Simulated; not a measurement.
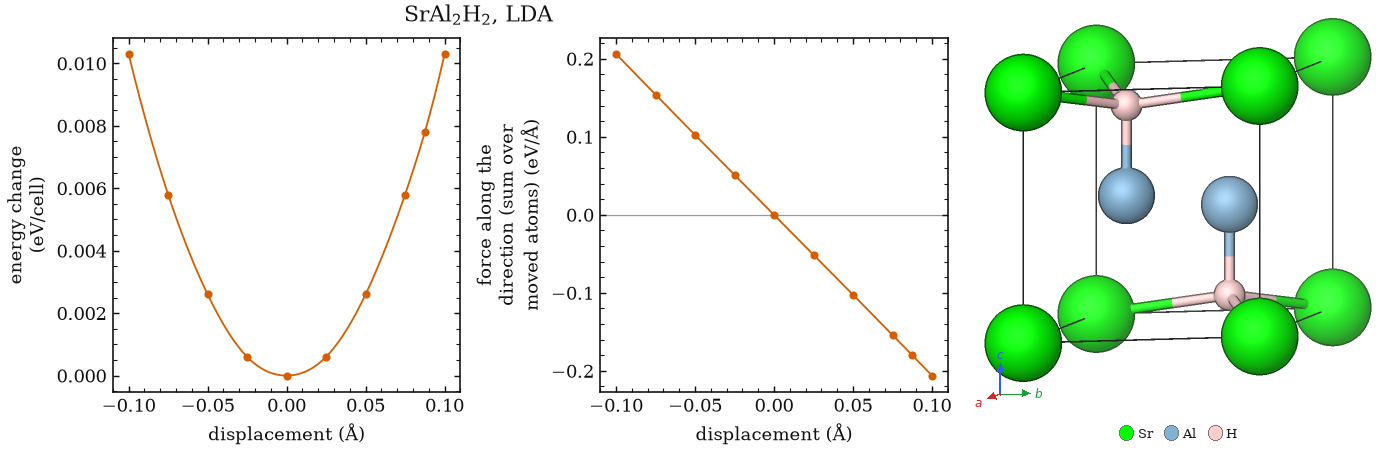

Caption: Energy change and force along the direction (sum over moved atoms) against displacement for SrAl₂H₂, space group P-3m1 (No. 164). The cell is drawn beside the plot.

The points at displacement −0.075, −0.025, 0.05 and 0.1 follow from computed ones by symmetry.

The energy rises on both sides of the starting structure, which is therefore the lowest of these points. The energy change is 0.0103 eV/cell at displacement −0.1000 Å and 0.0103 eV/cell at 0.1000 Å; the lowest computed point is at displacement 0.0000 Å (0.0000 eV/cell), in a single well. The force along the direction (sum over moved atoms) falls from 0.2060 eV/Å at displacement −0.1000 Å to −0.2060 eV/Å at 0.1000 Å, and changes sign near 0.000 Å. The harmonic force constant k (E = k x²/2 near the start) is 2.04 eV/Å².

Method: all atoms of one element of a crystal moved along a line, all else fixed, by plane-wave density functional theory with PAW datasets, free energies less that of the undisturbed cell; scalar-relativistic. Level: LDA, no spin polarisation.

- wave cutoff: 420 eV
- k mesh: 12×12×10
- occupations: Gaussian
- smearing width: 0.15 eV
- k shift: (0, 0, 0) (mesh steps)
- start: as given
- moved element: Sr
- direction: (0, 0, 1) (Cartesian unit vector)

Starting cell:
```xyz
5
Lattice="4.5253 0.0000 0.0000 -2.2626 3.9190 0.0000 0.0000 0.0000 4.7214" Properties=species:S:1:pos:R:3 pbc="T T T"
Sr    0.0000    0.0000    0.0000
Al    0.0000    2.6127    2.1667
Al    2.2626    1.3063    2.5547
H     0.0000    2.6127    0.4608
H     2.2626    1.3063    4.2606
```

Note: reference crystal is not relaxed.

Timing: 5 of the runs behind this (LDA single point; inputs of 5 atoms) needed 8.8 to 16 s of wall time each (median 16 s), on one thread (processor not recorded). The program was a development build.
